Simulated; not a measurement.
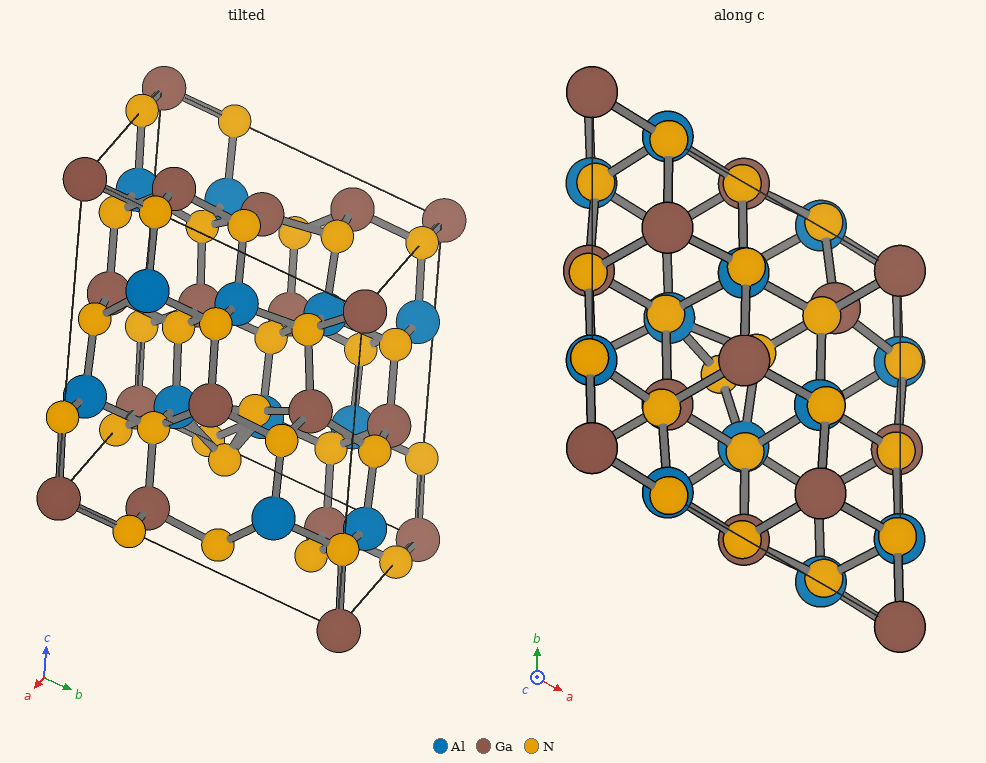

The image is a ball-and-stick drawing of a crystal, viewed slightly off an axis and along the c axis. Thin lines show the simulation cell, with boundary atoms drawn in all their periodic places.

Describe the arrangement of the atoms.

The material is Al8Ga8N17. Space group: Fmm2 (No. 42). Lattice: face-centred orthorhombic. One cell contains 8 Al, 8 Ga, 17 N, 33 atoms in all. Ga bonds to four N. Al takes three kinds of site: two a cell with five N; two a cell with four N in a tetrahedral arrangement; four a cell with four N in a distorted tetrahedral arrangement. Numbers of contacts at bonding distance: N 4. The bonds build a three-dimensional framework.

The structure was taken from a structure listed in the Materials Project, repeated into a supercell with a point defect put in. The atoms were relaxed in a fixed cell with DFT PBE, scalar-relativistic, plane waves, PAW.

The PBE relaxation behind this (33 atoms in its input) took 64 s (wall time) on 4 threads of Intel Xeon Platinum 8488C (Sapphire Rapids), with a peak memory of 1.4 GiB. The host was shared, so the time is rough. The program was a development build.
